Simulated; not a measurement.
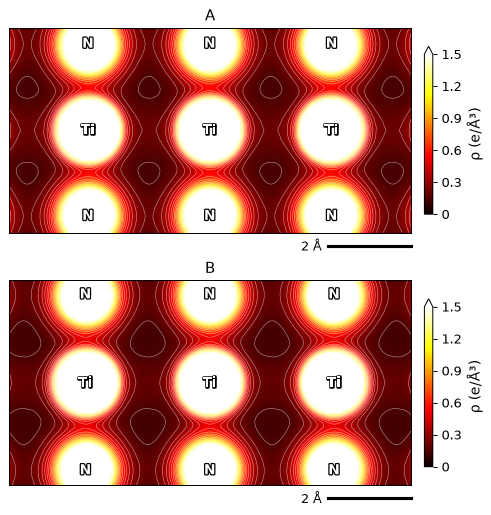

TiN. The valence charge density (pseudo) of two cells that differ in size, on the (011̄) plane of each (indices in the axes of the calculation cell), at one length scale and on one colour scale: B has 9.6 Å³ an atom and A 9.0.

Theory: DFT, PBEsol, PAW with the program's default frozen-core files, scalar-relativistic.

The larger cell:

```cif
data_structure
_symmetry_space_group_name_H-M 'P 1'
_symmetry_Int_Tables_number 1
_cell_length_a 3.0010
_cell_length_b 3.0010
_cell_length_c 3.0010
_cell_angle_alpha 60.000
_cell_angle_beta 60.000
_cell_angle_gamma 60.000
_cell_volume 19.11
loop_
_atom_site_label
_atom_site_type_symbol
_atom_site_fract_x
_atom_site_fract_y
_atom_site_fract_z
_atom_site_occupancy
Ti1 Ti 0.00000 0.00000 0.00000 1
N1 N 0.50000 0.50000 0.50000 1
```

The smaller cell: a = 2.940 Å, b = 2.940 Å, c = 2.940 Å, α = 60.00°, β = 60.00°, γ = 60.00°.

What does the compression do to the bonding and the properties?

Answer. From the larger cell to the smaller, the shortest Ti–N contact goes from 2.12 to 2.08 Å, and the density at its midpoint from 0.51 to 0.56 e/Å³; the pressure goes from −8 to 11 GPa.

Timing: of two timed runs behind this (inputs of 2 atoms), the shorter took 2 s of wall time and the longer 14 s, on one thread of AMD EPYC 9R45 (Zen 5). Launch command: `dft run input.yaml --threads 1 --pin off --max-ram 3072MiB --backend cpu --events-out ev --progress --plain --runs-dir out`. The hosts were shared, and the program was a development build.
